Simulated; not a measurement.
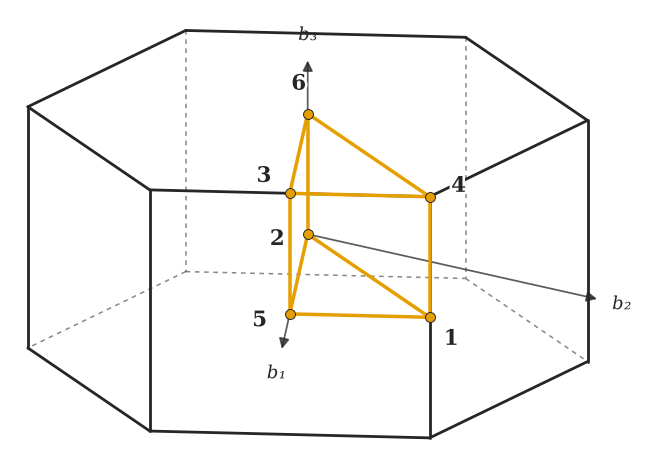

For GaP, the input geometry of an electronic-structure calculation (not necessarily at equilibrium): the first Brillouin zone of a primitive hexagonal lattice (hP; extended symbol hP2) is drawn with its special points numbered. The drawing is computed from the coordinates (standard cell, symmetry found to 0.002 Å).

a = 3.842 Å, b = 3.842 Å, c = 6.333 Å, α = 90.00°, β = 90.00°, γ = 120.00°.

Labels and path follow the convention of Hinuma et al. (2017), as computed by seekpath; the arrows show the directions of the reciprocal primitive vectors b₁, b₂, b₃, in which coordinates are given.

Which special point is each number?

Answer.
| no. | label | coordinates |
| --- | --- | --- |
| 1 | K | (1/3, 1/3, 0) |
| 2 | Γ | (0, 0, 0) |
| 3 | L | (1/2, 0, 1/2) |
| 4 | H | (1/3, 1/3, 1/2) |
| 5 | M | (1/2, 0, 0) |
| 6 | A | (0, 0, 1/2) |

The PBE single point behind this (16 atoms in its input) took 3.9 s on 4 threads (processor not recorded). Launch command: `dft run input.yaml --threads 4 --pin off --max-ram 5120MiB --backend cpu --events-out ev --progress --plain --runs-dir out`. The program was a development build.
